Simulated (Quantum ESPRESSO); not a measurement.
SnSe: relaxation of cell and atoms (part 2 of 2)

The same run, continued: SnSe (Pnma, 8 atoms in the cell); Kohn-Sham DFT of a periodic cell, PBE with D3(BJ), PseudoDojo 0.4.1 SR PBE standard, no spin polarisation (Quantum ESPRESSO 7.5); cutoff 1170.09 eV, 1×2×2 k-mesh, fermi-dirac of 0.05 eV. The structure derives from an entry of the Crystallography Open Database.

Geometry of the input (Å; fractional positions):
```
11.4200  0.0000  0.0000
0.0000  4.1900  0.0000
0.0000  0.0000  4.4600
Sn 0.8770  0.7500  0.9090
Sn 0.6230  0.2500  0.4090
Sn 0.3770  0.7500  0.5910
Sn 0.1230  0.2500  0.0910
Se 0.6430  0.7500  0.9840
Se 0.8570  0.2500  0.4840
Se 0.1430  0.7500  0.5160
Se 0.3570  0.2500  0.0160
```

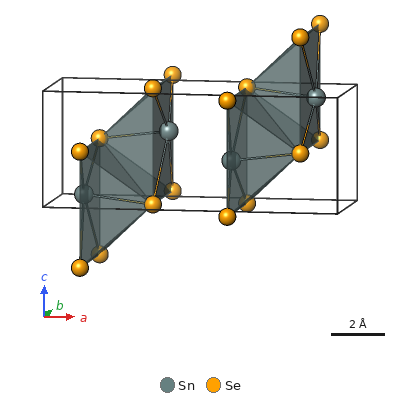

The structure (polyhedral view of the cell of the calculation, seen slightly off an axis; polyhedra are completed across the faces of the cell).

### What the program printed, continued
```
   -37.8894 -37.8894 -37.8894 -37.8894 -37.8891 -37.8891 -37.8891 -37.8891
   -37.8653 -37.8653 -37.8653 -37.8653 -37.8457 -37.8457 -37.8455 -37.8455
   -37.8439 -37.8439 -37.8439 -37.8439 -12.0063 -12.0063 -12.0053 -12.0053
   -12.0016 -12.0016 -11.9978 -11.9978 -11.9671 -11.9671 -11.9643 -11.9643
   -11.9632 -11.9632 -11.9382 -11.9382 -11.9336 -11.9336 -11.9206 -11.9206
    -3.4972  -3.4972  -3.2011  -3.2011   1.4353   1.4353   2.7029   2.7029
     5.8235   5.8235   7.3798   7.3798   7.7624   7.7624   8.0278   8.0278
     8.6884   8.6884   9.1448   9.1448  10.6997  10.6997  10.9850  10.9850
    11.0717  11.0717  12.0588  12.0588  12.4206  12.4206  15.3359  15.3359
    16.9286  16.9287  17.4285  17.4286

          k = 0.0000-1.3628 0.0000 ( 19448 PWs)   bands (ev):

   -37.8894 -37.8894 -37.8893 -37.8893 -37.8891 -37.8891 -37.8891 -37.8891
   -37.8653 -37.8653 -37.8653 -37.8653 -37.8456 -37.8456 -37.8456 -37.8456
   -37.8439 -37.8439 -37.8439 -37.8439 -12.0104 -12.0104 -12.0076 -12.0076
   -11.9932 -11.9932 -11.9915 -11.9915 -11.9736 -11.9736 -11.9682 -11.9682
   -11.9531 -11.9531 -11.9477 -11.9477 -11.9258 -11.9258 -11.9234 -11.9234
    -3.2590  -3.2590  -3.1967  -3.1967   1.7556   1.7556   2.4271   2.4271
     5.9205   5.9205   7.2250   7.2250   7.2717   7.2717   7.7863   7.7863
     8.4384   8.4384   8.7086   8.7086  10.3321  10.3321  10.8309  10.8309
    11.0677  11.0677  11.8170  11.8170  12.5698  12.5698  14.6300  14.6300
    16.8813  16.8813  16.8844  16.8844

          k = 0.0000-1.3628-1.2803 ( 19364 PWs)   bands (ev):

   -37.8893 -37.8893 -37.8893 -37.8893 -37.8891 -37.8891 -37.8891 -37.8891
   -37.8653 -37.8653 -37.8653 -37.8653 -37.8456 -37.8456 -37.8456 -37.8456
   -37.8439 -37.8439 -37.8439 -37.8439 -12.0217 -12.0217 -12.0172 -12.0172
   -11.9899 -11.9899 -11.9866 -11.9866 -11.9716 -11.9716 -11.9630 -11.9630
   -11.9574 -11.9574 -11.9423 -11.9423 -11.9277 -11.9277 -11.9209 -11.9209
    -2.9982  -2.9982  -2.9882  -2.9882   2.6909   2.6909   2.8406   2.8406
     4.4136   4.4136   4.8465   4.8465   5.8594   5.8594   6.2953   6.2953
     7.2242   7.2242   7.9644   7.9644  12.3018  12.3018  12.5802  12.5802
    14.3213  14.3213  14.3622  14.3622  14.9382  14.9382  15.6347  15.6347
    15.9501  15.9501  16.1995  16.1995

     the Fermi energy is     9.6916 ev

!    total energy              =   -1600.70709972 Ry
     estimated scf accuracy    <          1.9E-10 Ry
     smearing contrib. (-TS)   =      -0.00000157 Ry
     internal energy E=F+TS    =   -1600.70709816 Ry

     The total energy is F=E-TS. E is the sum of the following terms:
     one-electron contribution =    -759.05640076 Ry
     hartree contribution      =     430.66259217 Ry
     xc contribution           =    -370.04991817 Ry
     ewald contribution        =    -902.06068130 Ry
     DFT-D3 Dispersion         =      -0.20269010 Ry

     convergence has been achieved in  10 iterations

     Forces acting on atoms (cartesian axes, Ry/au):

     atom    1 type  1   force =    -0.00116197    0.00000000   -0.01619258
     atom    2 type  1   force =     0.00116197   -0.00000000   -0.01619258
     atom    3 type  1   force =    -0.00116197   -0.00000000    0.01619258
     atom    4 type  1   force =     0.00116197    0.00000000    0.01619258
     atom    5 type  2   force =     0.01565607    0.00000000    0.02135832
     atom    6 type  2   force =    -0.01565607    0.00000000    0.02135832
     atom    7 type  2   force =     0.01565607    0.00000000   -0.02135832
     atom    8 type  2   force =    -0.01565607    0.00000000   -0.02135832

     Total force =     0.062124     Total SCF correction =     0.000037

     Computing stress (Cartesian axis) and pressure

          total   stress  (Ry/bohr**3)                   (kbar)     P=       11.59
  -0.00007754   0.00000000   0.00000000          -11.41        0.00        0.00
   0.00000000   0.00023916   0.00000000            0.00       35.18        0.00
   0.00000000   0.00000000   0.00007471            0.00        0.00       10.99

     BFGS Geometry Optimization
     Energy error            =      6.2E-03 Ry
     Gradient error          =      2.1E-02 Ry/Bohr
     Cell gradient error     =      3.5E+01 kbar

     number of scf cycles    =   1
     number of bfgs steps    =   0

     enthalpy           new  =   -1600.7070997239 Ry

     new trust radius        =       0.0453809194 bohr
     new conv_thr            =       0.0000000016 Ry

     new unit-cell volume =   1448.66614 a.u.^3 (   214.67017 Ang^3 )
     density =      6.11649 g/cm^3

CELL_PARAMETERS (bohr)
  21.538839997   0.000000000   0.000000000
   0.000000000   7.965294875   0.000000000
   0.000000000   0.000000000   8.443920610

ATOMIC_POSITIONS (bohr)
Sn              18.8884029568        5.9739711565        7.6593010126
Sn              13.4198570382        1.9913237188        3.4373407074
Sn               8.1189829585        5.9739711565        5.0065799030
Sn               2.6504370398        1.9913237188        0.7846195977
Se              13.8650998409        5.9739711565        8.3302160960
Se              18.4431601540        1.9913237188        4.1082557908
Se               3.0956798426        5.9739711565        4.3356648197
Se               7.6737401557        1.9913237188        0.1137045145

     NEW-OLD atomic charge density approx. for the potential
     New effective cutoffs (rho, wfc):  345.22   86.22

     Self-consistent Calculation

[... 150 further cycles ...]
     iteration #  2     ecut=    86.00 Ry     beta= 0.50
     Davidson diagonalization with overlap
     ethr =  2.10E-04,  avg # of iterations =  2.0

     total energy              =   -1600.74775409 Ry
     estimated scf accuracy    <       0.03938116 Ry

     iteration #  3     ecut=    86.00 Ry     beta= 0.50
     Davidson diagonalization with overlap
     ethr =  3.28E-05,  avg # of iterations =  2.0

     total energy              =   -1600.75503554 Ry
     estimated scf accuracy    <       0.00382589 Ry

     iteration #  4     ecut=    86.00 Ry     beta= 0.50
     Davidson diagonalization with overlap
     ethr =  3.19E-06,  avg # of iterations =  4.8

     total energy              =   -1600.75543145 Ry
     estimated scf accuracy    <       0.00055366 Ry

     iteration #  5     ecut=    86.00 Ry     beta= 0.50
     Davidson diagonalization with overlap
     ethr =  4.61E-07,  avg # of iterations =  2.0

     total energy              =   -1600.75550788 Ry
     estimated scf accuracy    <       0.00002916 Ry

     iteration #  6     ecut=    86.00 Ry     beta= 0.50
     Davidson diagonalization with overlap
     ethr =  2.43E-08,  avg # of iterations =  2.0

     total energy              =   -1600.75551170 Ry
     estimated scf accuracy    <       0.00000463 Ry

     iteration #  7     ecut=    86.00 Ry     beta= 0.50
     Davidson diagonalization with overlap
     ethr =  3.85E-09,  avg # of iterations =  2.0

     total energy              =   -1600.75551249 Ry
     estimated scf accuracy    <       0.00000016 Ry

     iteration #  8     ecut=    86.00 Ry     beta= 0.50
     Davidson diagonalization with overlap
     ethr =  1.37E-10,  avg # of iterations =  2.5

     total energy              =   -1600.75551253 Ry
     estimated scf accuracy    <       0.00000002 Ry

     iteration #  9     ecut=    86.00 Ry     beta= 0.50
     Davidson diagonalization with overlap
     ethr =  1.97E-11,  avg # of iterations =  2.2

     total energy              =   -1600.75551254 Ry
     estimated scf accuracy    <          1.4E-09 Ry

     iteration # 10     ecut=    86.00 Ry     beta= 0.50
     Davidson diagonalization with overlap
     ethr =  1.17E-12,  avg # of iterations =  3.5

     total energy              =   -1600.75551254 Ry
     estimated scf accuracy    <          9.3E-11 Ry

     iteration # 11     ecut=    86.00 Ry     beta= 0.50
     Davidson diagonalization with overlap
     ethr =  1.00E-13,  avg # of iterations =  2.2

     End of self-consistent calculation

          k = 0.0000 0.0000 0.0000 ( 21807 PWs)   bands (ev):

   -39.5529 -39.5529 -39.5528 -39.5527 -39.5514 -39.5514 -39.5514 -39.5514
   -39.4875 -39.4875 -39.4875 -39.4875 -39.4645 -39.4645 -39.4644 -39.4644
   -39.4485 -39.4485 -39.4484 -39.4484 -13.5475 -13.5469 -13.5457 -13.5431
   -13.5424 -13.5418 -13.5408 -13.5386 -13.5360 -13.5260 -13.5146 -13.5077
   -13.4946 -13.4911 -13.4875 -13.4867 -13.4842 -13.4800 -13.4648 -13.4564
    -5.6024  -5.3681  -4.6042  -4.3125   0.5758   1.4264   2.4555   2.7721
     3.4616   4.1548   4.5639   5.0638   5.0947   5.3352   5.3882   5.9127
     6.6537   7.2286   7.3257   7.3353   9.2470   9.6848   9.6888   9.9180
    10.3053  10.7398  11.4525  11.7760  11.9484  12.0466  13.2937  13.5596
    14.0635  14.3839  14.3883  14.4758

          k = 0.0000 0.0000-1.2287 ( 21890 PWs)   bands (ev):

   -39.5528 -39.5528 -39.5528 -39.5528 -39.5514 -39.5514 -39.5514 -39.5514
   -39.4875 -39.4875 -39.4875 -39.4875 -39.4644 -39.4644 -39.4644 -39.4644
   -39.4485 -39.4485 -39.4484 -39.4484 -13.5473 -13.5473 -13.5446 -13.5446
   -13.5426 -13.5426 -13.5370 -13.5370 -13.5241 -13.5241 -13.5168 -13.5168
   -13.4901 -13.4901 -13.4882 -13.4882 -13.4837 -13.4837 -13.4603 -13.4603
    -4.9756  -4.9756  -4.7935  -4.7935   0.6160   0.6160   1.6841   1.6841
     4.6684   4.6684   5.1459   5.1459   5.3530   5.3530   6.3255   6.3255
     6.5007   6.5007   7.0901   7.0901   8.5341   8.5341   9.4104   9.4104
     9.7780   9.7780  10.8364  10.8364  11.1687  11.1687  13.1149  13.1149
    15.1422  15.1422  15.3937  15.3937

          k = 0.0000-1.2571 0.0000 ( 21866 PWs)   bands (ev):

   -39.5528 -39.5528 -39.5528 -39.5528 -39.5514 -39.5514 -39.5514 -39.5514
   -39.4875 -39.4875 -39.4875 -39.4875 -39.4644 -39.4644 -39.4644 -39.4644
   -39.4484 -39.4484 -39.4484 -39.4484 -13.5549 -13.5549 -13.5531 -13.5531
   -13.5373 -13.5373 -13.5371 -13.5371 -13.5185 -13.5185 -13.5150 -13.5150
   -13.4898 -13.4898 -13.4861 -13.4861 -13.4723 -13.4723 -13.4696 -13.4696
    -4.7741  -4.7741  -4.7244  -4.7244   0.3446   0.3446   0.8606   0.8606
     4.4893   4.4893   5.3013   5.3013   5.7181   5.7181   6.1694   6.1694
     6.7236   6.7236   6.9119   6.9119   9.2704   9.2704   9.7687   9.7687
    10.4303  10.4303  10.9948  10.9948  11.8080  11.8080  12.3072  12.3072
    15.0702  15.0702  15.4312  15.4312

          k = 0.0000-1.2571-1.2287 ( 21828 PWs)   bands (ev):

   -39.5528 -39.5528 -39.5528 -39.5528 -39.5514 -39.5514 -39.5514 -39.5514
   -39.4875 -39.4875 -39.4875 -39.4875 -39.4644 -39.4644 -39.4644 -39.4644
   -39.4484 -39.4484 -39.4484 -39.4484 -13.5588 -13.5588 -13.5550 -13.5550
   -13.5343 -13.5343 -13.5333 -13.5333 -13.5203 -13.5203 -13.5166 -13.5166
   -13.4877 -13.4877 -13.4871 -13.4871 -13.4715 -13.4715 -13.4686 -13.4686
    -4.6249  -4.6249  -4.6214  -4.6214   0.8906   0.8906   0.8963   0.8963
     3.6703   3.6703   3.9514   3.9514   4.8938   4.8938   5.0131   5.0131
     6.2503   6.2503   6.6346   6.6346  10.5604  10.5604  10.6391  10.6391
    12.1045  12.1045  12.5336  12.5336  12.8600  12.8600  13.6228  13.6228
    14.1206  14.1206  14.9223  14.9223

     the Fermi energy is     7.9342 ev

!    total energy              =   -1600.75551254 Ry
     estimated scf accuracy    <          5.1E-12 Ry
     smearing contrib. (-TS)   =      -0.00000059 Ry
     internal energy E=F+TS    =   -1600.75551194 Ry

     The total energy is F=E-TS. E is the sum of the following terms:
     one-electron contribution =    -840.70110665 Ry
     hartree contribution      =     464.41725358 Ry
     xc contribution           =    -369.80602654 Ry
     ewald contribution        =    -854.47682069 Ry
     DFT-D3 Dispersion         =      -0.18881165 Ry

     convergence has been achieved in  11 iterations

     Forces acting on atoms (cartesian axes, Ry/au):

     atom    1 type  1   force =    -0.00001667    0.00000000    0.00001926
     atom    2 type  1   force =     0.00001667   -0.00000000    0.00001926
     atom    3 type  1   force =    -0.00001667    0.00000000   -0.00001926
     atom    4 type  1   force =     0.00001667    0.00000000   -0.00001926
     atom    5 type  2   force =     0.00017924    0.00000000    0.00002251
     atom    6 type  2   force =    -0.00017924    0.00000000    0.00002251
     atom    7 type  2   force =     0.00017924    0.00000000   -0.00002251
     atom    8 type  2   force =    -0.00017924    0.00000000   -0.00002251

     Total force =     0.000365     Total SCF correction =     0.000007

     Computing stress (Cartesian axis) and pressure

          total   stress  (Ry/bohr**3)                   (kbar)     P=        2.62
   0.00000399   0.00000000   0.00000000            0.59        0.00        0.00
   0.00000000   0.00003648   0.00000000            0.00        5.37        0.00
   0.00000000   0.00000000   0.00001288            0.00        0.00        1.89

=------------------------------------------------------------------------------=
   JOB DONE.
=------------------------------------------------------------------------------=
```

### Key numbers

- outcome: converged
- space group (tolerance 0.01 Å): Pnma (62)
- electrons treated: 120
- free energy: −21779.3883 eV
- Fermi energy: 7.934 eV
- gap on the k-point mesh: 1.20 eV
- pressure: 0.26 GPa
- final volume: 240.30 Å³
- largest force (length of the vector) at the end: 0.005 eV/Å
- final cell: a = 11.384 Å, b = 4.542 Å, c = 4.647 Å, α = 90.00°, β = 90.00°, γ = 90.00°
- hardware: 1 thread of INTEL XEON PLATINUM @ 2.10GHz (Emerald Rapids), 24 GiB of memory available, shared host
- wall time: 34 min
- peak memory: 0.45 GiB

### Remarks

Points of doubt noted for this run: coarse mesh. The k-point mesh is coarse for a cell of this size, so the results may not be converged.
